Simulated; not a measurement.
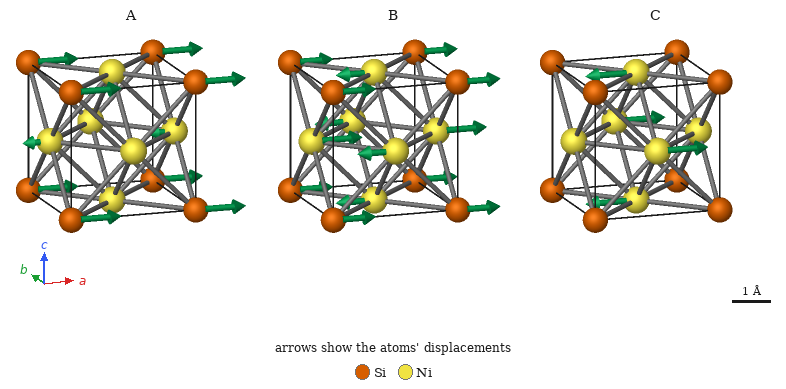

Modes of a crystal of SiNi3, space group Pm-3m (No. 221), at the zone centre (one member of each degenerate set). Displacements are drawn as green arrows; their common scale and sign are arbitrary. The picture is a ball-and-stick view of the cell of the calculation, seen slightly off an axis.

Level of theory: DFT PBE, scalar-relativistic, plane waves, PAW.

The frequencies depend somewhat on the k-mesh and the smearing.

**Which are infrared-active and which Raman-active?**

A is T₁u, infrared-active by symmetry (225 cm⁻¹). B is T₁u, infrared-active by symmetry (317 cm⁻¹). C is T₂u, silent by symmetry (neither infrared- nor Raman-active) (190 cm⁻¹). The crystal has a centre of inversion, so no mode is both. In a metal the free carriers screen the infrared response.

Limits of the set-up: an element that often carries a moment was run without spin polarisation.

Cost: the PBE phonon run behind this took 15 min of wall time on one thread of Intel Xeon at 2.5 GHz (Skylake/Cascade Lake), with a peak memory of 2 GiB. The host was shared, so the time is rough. The program was a development build.
